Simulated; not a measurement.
# Calculations on HfW2

### Relaxation

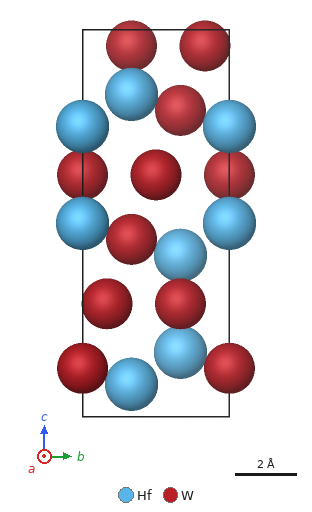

Starting structure of a crystal of HfW₂ (set up in R-3m). The picture is a spheres-only view of the conventional cell (3 times the calculation's cell), seen along the a axis. Lengths and directions refer to the drawn axes.

Case: biaxial strain in the a-b plane of +4.5 %; c and atoms relaxed.

Computed with DFT PBEsol, scalar-relativistic, plane waves, PAW.

Input file:
```yaml
crystal:
  lattice:
    - [0.0, 3.9405360853, 3.9405360853]
    - [3.9405360853, 0.0, 3.9405360853]
    - [3.7595353847, 3.7595353847, 0.1810007006]
  atoms:
    - { symbol: Hf, position: [0.4997410275, 0.4997410275, 0.5007769174] }
    - { symbol: Hf, position: [0.7502589725, 0.7502589725, 0.7492230826] }
    - { symbol: W, position: [0.125, 0.125, 0.125] }
    - { symbol: W, position: [0.625, 0.125, 0.125] }
    - { symbol: W, position: [0.125, 0.125, 0.625] }
    - { symbol: W, position: [0.125, 0.625, 0.125] }
basis:
  ecutwfc: 420
kpoints:
  mp_grid: { grid: [8, 8, 8] }
hamiltonian:
  xc: pbesol
scf:
  occupations: { method: gaussian, width: 0.1 }
output:
  forces: true
  stress: true
  eigenvalues: true
relax:
  adjacent_minimum: "off"
  f_tol: 0.008
  max_steps: 40
  cell: { stress_tol: 0.015, fix: [a, b, gamma] }
```

Run as
```bash
dft run input.yaml --threads 1 --pin off --max-ram 2560MiB --backend cpu --events-out ev --progress --plain --runs-dir out
```

What does the optimiser find from here?

The energy falls by 14.1 meV per cell of the calculation in 2 accepted moves (5 points after the start). Largest force component: 0.021 eV/Å at the start, under 0.0001 eV/Å at the end. The pressure goes from −12.09 to −9.92 GPa. The line search rejected the trial steps at points 1, 3 of the run, counted from 0. The SCF was repeated once at an unchanged geometry on a basis and grid sized afresh for the cell, which shifted the energy by 0.4 meV per cell of the calculation at most. The atoms keep their places relative to the cell (all moves are under 0.005 Å). Cell: a = b unchanged at 5.573 Å, c 12.710 → 12.574 Å (−1.1 %). Volume −1.1 %. Among the contacts that change: Hf1–Hf2 3.184 → 3.156 Å, Hf1–W3 3.095 → 3.069 Å, W3–W5 2.660 → 2.642 Å, Hf1–W3 (another image) 3.209 → 3.202 Å. The space group stays R-3m (No. 166).

The end point in the same view:

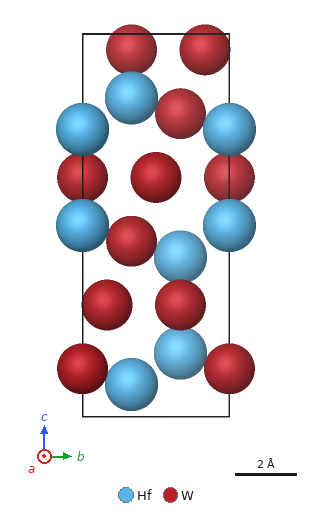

### Relaxation

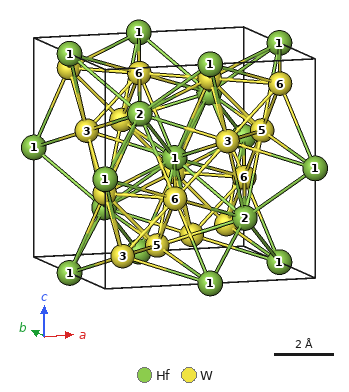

A crystal of HfW₂ (set up in Fd-3m), before the relaxation. Style: ball-and-stick. Shown: the conventional cell (4 times the calculation's cell), slightly off an axis. Lengths and directions refer to the drawn axes.

Theory: DFT PBEsol, scalar-relativistic, plane waves, PAW.

Input
```yaml
crystal:
  lattice:
    - [0.0, 3.7955, 3.7955]
    - [3.7955, 0.0, 3.7955]
    - [3.7955, 3.7955, 0.0]
  atoms:
    - { symbol: Hf, position: [0.5, 0.5, 0.5] }
    - { symbol: Hf, position: [0.75, 0.75, 0.75] }
    - { symbol: W, position: [0.125, 0.125, 0.125] }
    - { symbol: W, position: [0.625, 0.125, 0.125] }
    - { symbol: W, position: [0.125, 0.125, 0.625] }
    - { symbol: W, position: [0.125, 0.625, 0.125] }
basis:
  ecutwfc: 420
kpoints:
  mp_grid: { grid: [8, 8, 8] }
hamiltonian:
  xc: pbesol
scf:
  occupations: { method: gaussian, width: 0.1 }
output:
  forces: true
  stress: true
  eigenvalues: true
relax:
  adjacent_minimum: "off"
  f_tol: 0.005
  max_steps: 80
  cell: { stress_tol: 0.05 }
```

Launched with:
```bash
dft run input.yaml --threads 1 --pin off --max-ram 2560MiB --backend cpu --events-out ev --progress --plain --runs-dir out
```

> Where does the relaxation end?

Over 2 accepted moves (4 points after the start) the energy falls by 4.9 meV per atom. All forces vanish by symmetry, so only the cell relaxes. Pressure: −4.38 GPa at the start and 0.00 GPa at the end. The line search rejected the trial step at point 1 of the run, counted from 0. At 1 point the geometry stayed and the basis and grid were re-selected for the new cell (energy shift of 0.1 meV per atom at most each time). The atoms keep their places relative to the cell (all moves are under 0.005 Å). Cell: a = b = c 7.591 → 7.542 Å (−0.6 %). Volume −1.9 %. Among the contacts that change: Hf1–Hf2 3.287 → 3.266 Å, Hf1–W3 3.147 → 3.127 Å, W3–W4 2.684 → 2.666 Å. The space group stays Fd-3m (No. 227).

### Series

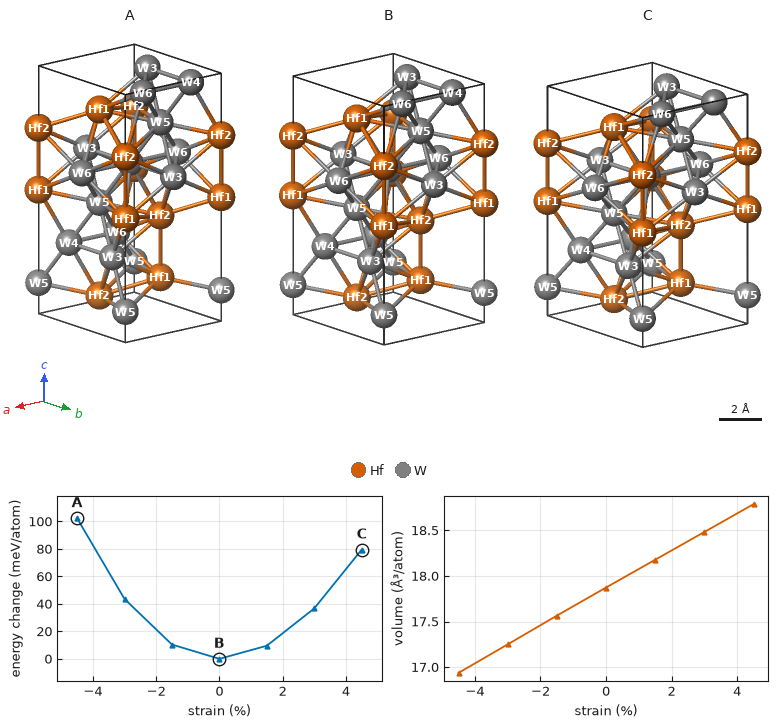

Members of a series of calculations on solid HfW2 (set up in Fd-3m), marked on the first curve. Style: ball-and-stick. Shown: the conventional cell (3 times the calculation's cell), from a free direction. Lengths and directions refer to the drawn axes.

Theory: DFT PBEsol, scalar-relativistic, plane waves, PAW. (plane-wave cutoff 420 eV; k-point mesh 8 × 8 × 8; occupations gaussian; smearing width 0.1 eV; no spin polarisation)

Describe the series.

Answer. Biaxial strain in the a–b plane, c and atoms relaxed. A (strain −4.5 %): energy change 102 meV/atom, volume 16.94 Å³ per atom. B (strain 0.0 %): energy change 0.0 meV/atom, volume 17.87 Å³ per atom. C (strain 4.5 %): energy change 79.5 meV/atom, volume 18.79 Å³ per atom. The rest compares A with C. Cell: a = b 5.093 → 5.573 Å (+9.4 %), c 13.572 → 12.574 Å (−7.4 %). Volume +10.9 %. Among the bonded contacts that change: Hf–W 2.995 → 3.259 Å, W–W 2.546 → 2.786 Å, Hf–Hf 3.388 → 3.156 Å.

Wall time of the runs with 6 atoms in the input, where recorded: PBEsol single point, 11 s; PBEsol cell relaxation (7 runs), 34 s to 3.4 min each. They ran on one thread of Arm Neoverse V1 or Intel Xeon 6975P-C (Granite Rapids). This isn't a like-for-like benchmark. The hosts were shared, so the times are rough. The program was a development build.
